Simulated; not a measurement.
```
CELL_PARAMETERS angstrom
6.16605 0.00000 0.00000
0.00000 6.16605 0.00000
0.00000 0.00000 6.16605
ATOMIC_POSITIONS crystal
Cu 0.50000 0.00000 0.00000
Cu 0.00000 0.50000 0.00000
Cu 0.00000 0.00000 0.50000
Cu 0.50000 0.50000 0.50000
Cu 0.75000 0.25000 0.25000
Cu 0.25000 0.75000 0.25000
Cu 0.25000 0.25000 0.75000
Cu 0.75000 0.75000 0.75000
Cu 0.25000 0.25000 0.25000
Cu 0.75000 0.75000 0.25000
Cu 0.75000 0.25000 0.75000
Cu 0.25000 0.75000 0.75000
Sn 0.00000 0.00000 0.00000
Sn 0.50000 0.50000 0.00000
Sn 0.50000 0.00000 0.50000
Sn 0.00000 0.50000 0.50000
```

Space group Fm-3m. The cell comes from a database of computed structures, not from a measurement.

Theory: DFT PBE, scalar-relativistic, plane waves, PAW.

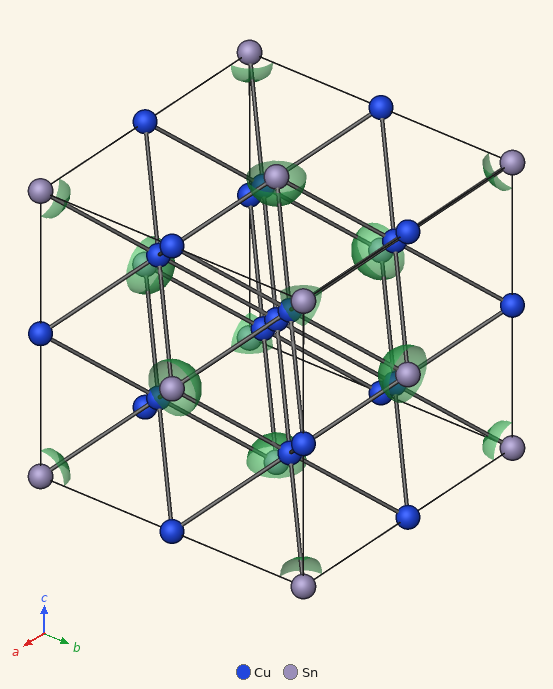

Cu3Sn. Density of the Kohn–Sham states from −21.75 to −21.62 eV about the Fermi level (a separate group of bands (semicore or deep states)), scaled to one electron a cell: green surface at 0.4 1/Å³, in the conventional cell seen at an oblique angle.

Core electrons are frozen (PAW), so the fields are smoothed inside the atomic spheres.

Q: What is the character of these states?

A: Projected on a minimal set of atomic orbitals (Löwdin), they are Sn 4d (over 95 %).
- In space (atomic cells sized by Bader volumes) the density divides as Sn over 95 % and Cu little.
- It nearly vanishes midway along the shortest Cu–Cu contact.
- It nearly vanishes midway along the shortest Cu–Sn contact.
- The group holds 10 electrons when full, in the cell of the calculation (4 atoms).
- Little of the density lies between the atoms' surroundings.

Run time: 7.9 s on 2 threads of Arm Neoverse N1, on a shared host, peak memory 0.42 GiB.
